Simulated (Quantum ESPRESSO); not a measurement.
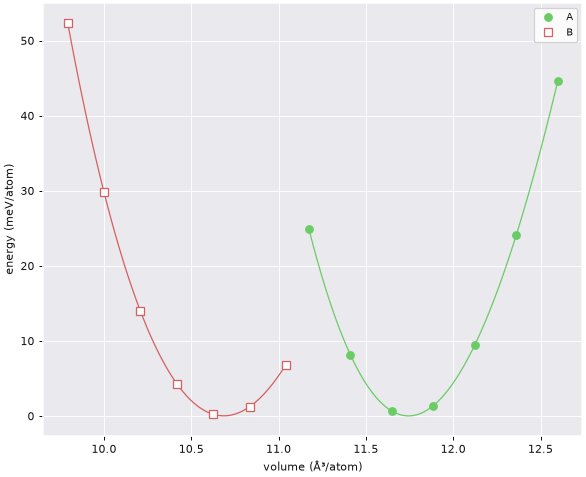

The figure compares two calculations of the energy against volume, each curve from its own zero. The first is for RuN, space group F-43m (No. 216).

The cell holds 2 atoms.

Computed with Quantum ESPRESSO 7.5: plane-wave DFT, no spin polarisation; energies at scaled volumes of the given cell, shape and fractions fixed, counted from the fit's minimum, third-order Birch-Murnaghan fit. Level: PBE.

k mesh 10×10×10; occupations Fermi–Dirac; smearing width 0.05 eV; potentials SSSP 1.3 efficiency PBE; wave cutoff 816.3 eV; density cutoff 6531 eV.

In the second, Ru is replaced by Al on all its sites, which gives AlN in the same structure.

### Which of A and B is the second calculation, and what did the change do?

B. The equilibrium volume falls from 11.74 to 10.69 Å³/atom (−8.9 %) and the bulk modulus falls from 262 to 194 GPa (−26 %).

V0 and the bulk modulus come from third-order Birch–Murnaghan fits.

Timing: of two timed runs behind this (PBE equation of state; inputs of 2 atoms), the shorter took 98 s of wall time and the longer 1.7 min, on one thread of Arm Neoverse V1 or Intel Xeon Platinum 8581C (Emerald Rapids). The hosts were shared with other jobs, which can slow a run.
